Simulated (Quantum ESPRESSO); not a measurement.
## Geometry relaxation, with input and output: Ti (part 4 of 4)

Continued. System: Ti (Cmmm, 3 atoms in the cell). Method: Kohn-Sham DFT of a periodic cell, PBEsol, GBRV 1.5 PBEsol, no spin polarisation (Quantum ESPRESSO 7.5); cutoff 612.26 eV, 6×6×8 k-mesh, fermi-dirac of 0.05 eV. The structure derives from a Materials Project entry.

Geometry of the input (Å; fractional positions):
```
4.7501  0.0000  0.0000
-2.3750  3.9555  0.0000
0.0000  0.0000  2.8262
Ti 0.6667  0.3333  0.5000
Ti 0.3333  0.6667  0.5000
Ti 0.0000  0.0000  0.0000
```

Output, continued
```
   -43.7760 -43.5062 -43.4441 -20.2854 -20.2027 -20.1092 -20.0008 -19.8856
   -19.8663 -19.8443 -19.7349 -19.5621   9.9841  10.1015  11.2047  12.1207
    12.2088  12.5759  12.9132  13.0600  13.8761  13.8797  14.5985  15.1689
    15.2875  15.6253

          k =-0.5000-0.3002 0.6303 (  1816 PWs)   bands (ev):

   -43.7557 -43.4856 -43.4246 -20.2543 -20.2479 -20.2000 -20.0452 -20.0110
   -19.9601 -19.8662 -19.7236 -19.5469  10.3891  10.6112  11.4728  11.8779
    11.9403  12.3517  13.1265  13.2929  13.8811  14.0473  14.9967  15.4618
    15.5238  15.8748

          k =-0.5000-0.3002-0.8404 (  1816 PWs)   bands (ev):

   -43.7473 -43.4771 -43.4165 -20.3159 -20.2812 -20.1309 -20.0982 -20.0745
   -19.9826 -19.8604 -19.7190 -19.5407  10.4839  10.7980  11.2422  11.7283
    12.1805  12.3328  13.1374  13.7042  13.7318  13.9147  15.0609  15.6539
    15.9395  16.2074

          k =-0.5000-0.1001 0.0000 (  1826 PWs)   bands (ev):

   -43.8047 -43.5339 -43.4725 -20.3225 -20.2291 -20.0816 -19.8713 -19.8155
   -19.7791 -19.6662 -19.6272 -19.5677   8.6829   9.8717  10.2811  12.2320
    12.4843  12.7780  12.9788  13.1817  13.5462  14.1606  14.5529  15.0348
    15.2898  15.8844

          k =-0.5000-0.1001 0.2101 (  1824 PWs)   bands (ev):

   -43.7963 -43.5256 -43.4643 -20.3040 -20.2213 -20.0890 -19.8936 -19.8533
   -19.7720 -19.7298 -19.6922 -19.5626   8.9701  10.1206  10.5265  12.3341
    12.4502  12.7736  12.9658  12.9899  13.4549  14.0185  14.4963  15.0206
    15.2827  15.8063

          k =-0.5000-0.1001 0.4202 (  1816 PWs)   bands (ev):

   -43.7761 -43.5056 -43.4446 -20.2616 -20.2114 -20.1390 -19.9893 -19.8823
   -19.8581 -19.8406 -19.7587 -19.5504   9.6686  10.6046  11.0852  11.9165
    12.3889  12.4880  12.9928  13.0972  13.7998  13.9774  14.3965  15.1279
    15.2982  15.7431

          k =-0.5000-0.1001 0.6303 (  1823 PWs)   bands (ev):

   -43.7557 -43.4854 -43.4247 -20.2891 -20.2303 -20.1852 -20.0447 -19.9832
   -19.9699 -19.8683 -19.7465 -19.5381  10.3036  10.8057  11.4160  11.7232
    12.0829  12.3168  12.9711  13.2508  14.0160  14.3884  14.5236  15.1865
    15.8322  16.1709

          k =-0.5000-0.1001-0.8404 (  1830 PWs)   bands (ev):

   -43.7473 -43.4771 -43.4165 -20.3379 -20.2629 -20.1789 -20.0495 -20.0325
   -19.9949 -19.8725 -19.7414 -19.5329  10.4264  10.9028  11.4310  11.7292
    11.9025  12.2458  13.2302  13.4392  13.7699  14.4043  14.7144  15.2149
    16.1175  16.3052

     the Fermi energy is    12.8382 ev

!    total energy              =    -357.43105817 Ry
     estimated scf accuracy    <          6.0E-12 Ry
     smearing contrib. (-TS)   =      -0.00186820 Ry
     internal energy E=F+TS    =    -357.42918998 Ry

     The total energy is F=E-TS. E is the sum of the following terms:
     one-electron contribution =    -124.54117888 Ry
     hartree contribution      =      73.56864657 Ry
     xc contribution           =     -53.53969992 Ry
     ewald contribution        =    -252.91695775 Ry

     convergence has been achieved in   7 iterations

     negative rho (up, down):  1.472E-03 0.000E+00

     Forces acting on atoms (cartesian axes, Ry/au):

     atom    1 type  1   force =    -0.00000000   -0.00039883   -0.00000000
     atom    2 type  1   force =     0.00000000    0.00039883    0.00000000
     atom    3 type  1   force =     0.00000000    0.00000000    0.00000000

     Total force =     0.000564     Total SCF correction =     0.000002

     Computing stress (Cartesian axis) and pressure

     negative rho (up, down):  1.472E-03 0.000E+00
          total   stress  (Ry/bohr**3)                   (kbar)     P=      -74.30
  -0.00071837  -0.00000000   0.00000000         -105.68       -0.00        0.00
   0.00000000  -0.00043984   0.00000000            0.00      -64.70        0.00
   0.00000000   0.00000000  -0.00035712            0.00        0.00      -52.53

     Energy error            =      3.9E-07 Ry
     Gradient error          =      4.0E-04 Ry/Bohr

     bfgs converged in   2 scf cycles and   1 bfgs steps
     (criteria: energy <  1.0E-05 Ry, force <  4.0E-04 Ry/Bohr)

     End of BFGS Geometry Optimization

     Final energy             =    -357.4310581744 Ry

     File ./tmp/pwscf.bfgs deleted, as requested
Begin final coordinates

ATOMIC_POSITIONS (bohr)
Ti               4.4881655204        2.4911255742        2.6704138158
Ti              -0.0000000004        4.9836154963        2.6704138158
Ti               0.0000000000        0.0000000000        0.0000000000
End final coordinates

=------------------------------------------------------------------------------=
   JOB DONE.
=------------------------------------------------------------------------------=
```

Trajectory as extended XYZ (Å, eV, eV/Å), 2 frames, from step=0 to step=1
```
3
Lattice="4.7501 0.0000 0.0000 -2.3750 3.9555 0.0000 0.0000 0.0000 2.8262" Properties=species:S:1:pos:R:3:forces:R:3 step=0 energy=-4863.09728
Ti    2.3750    1.3185    1.4131    0.0000  -0.0117   0.0000
Ti    0.0000    2.6370    1.4131    0.0000   0.0117   0.0000
Ti    0.0000    0.0000    0.0000    0.0000   0.0000   0.0000
3
Lattice="4.7501 0.0000 0.0000 -2.3750 3.9555 0.0000 0.0000 0.0000 2.8262" Properties=species:S:1:pos:R:3:forces:R:3 step=1 energy=-4863.09729
Ti    2.3750    1.3182    1.4131    0.0000  -0.0103   0.0000
Ti    0.0000    2.6372    1.4131    0.0000   0.0103   0.0000
Ti    0.0000    0.0000    0.0000    0.0000   0.0000   0.0000
```

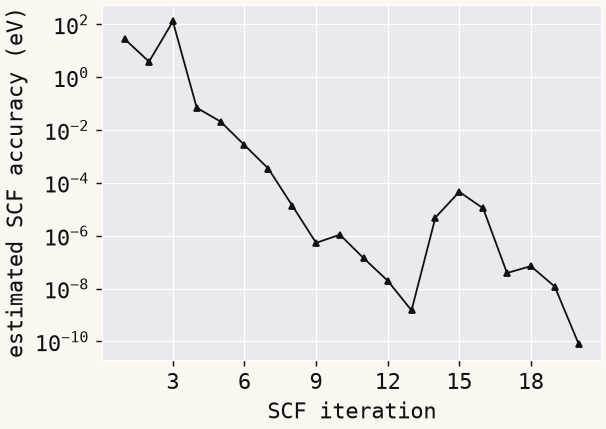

**Figure 1.** Convergence of the self-consistent field: estimated SCF accuracy against the iteration. The field takes 20 iterations in all.

Summary

```tsv
quantity	value
outcome	converged
space group (tolerance 0.01 Å)	Cmmm (65)
electrons treated	36
free energy	−4863.0973 eV
Fermi energy	12.838 eV
gap on the k-point mesh	none (metallic)
pressure	−7.43 GPa
final volume	53.10 Å³
largest force (length of the vector) at the end	0.010 eV/Å
final cell	a = 4.750 Å, b = 4.614 Å, c = 2.826 Å, α = 90.00°, β = 90.00°, γ = 120.98°
wall time	65 s (CPU time 2.2 min)
peak memory	0.28 GiB
```

Notes

Notes on the run: negative rho.

Hardware: 2 MPI ranks of Arm Neoverse V1. The host was shared with other jobs.
